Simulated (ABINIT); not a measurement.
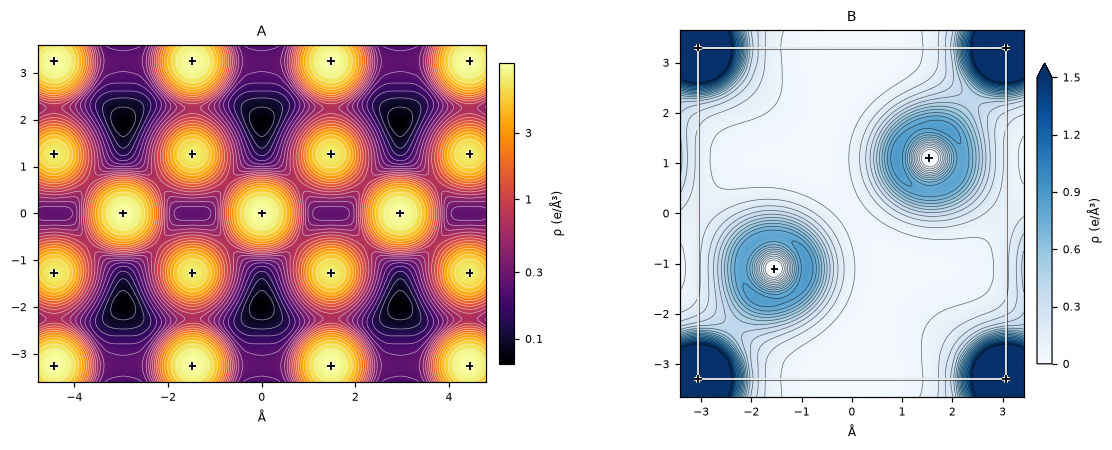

The valence charge density (pseudo) of 2 systems, each on a plane through atoms (crosses mark nuclei in the plane).

All numbers below come from Kohn-Sham DFT of a periodic cell, PBEsol, JTH PAW PBE v2.0 in ABINIT 10.8.3.

System 1: TiO2, the (110) plane of the conventional cell. Space group P4₂/mnm; a cell that goes back to a database of computed crystals (as listed there, or changed since), not necessarily the ambient phase; computed pressure about −2 GPa in this cell.

```
Ti O
1.0
     4.59984    0.00000    0.00000
     0.00000    4.59984    0.00000
     0.00000    0.00000    2.95921
Ti O
2 4
Direct
  0.00000 0.00000 0.50000
  0.50000 0.50000 0.00000
  0.30432 0.30432 0.50000
  0.19568 0.80432 0.00000
  0.80432 0.19568 0.00000
  0.69568 0.69568 0.50000
```

System 2: SnSe2, the (110) plane of the conventional cell. Space group P-3m1; not relaxed (largest force 0.6 eV/Å); computed pressure about 2 GPa in this cell.

```
Sn Se
1.0
     3.81100    0.00000    0.00000
    -1.90550    3.30042    0.00000
     0.00000    0.00000    6.13600
Sn Se
1 2
Direct
  0.00000 0.00000 0.00000
  0.66667 0.33333 0.75100
  0.33333 0.66667 0.24900
```

Which map belongs to which system?

Answer. Panel A is system 1, TiO2: the plane holds Ti and O. Ti–O (1.95 Å): ρ at the midpoint is about 0.74 e/Å³. Panel B is system 2, SnSe2: the plane holds Sn and Se. Sn–Se (2.68 Å): ρ is about 0.41 e/Å³ halfway.

Wall time of the runs: PBEsol band structure (3 atoms), 68 s; PBEsol single point (6 atoms), 1.8 min. They ran on one thread of Arm Neoverse V2. Launch command: `abinit run.abi > log 2>&1`. Each time covers all that its run computed. The hosts were shared with other jobs, which can slow a run.
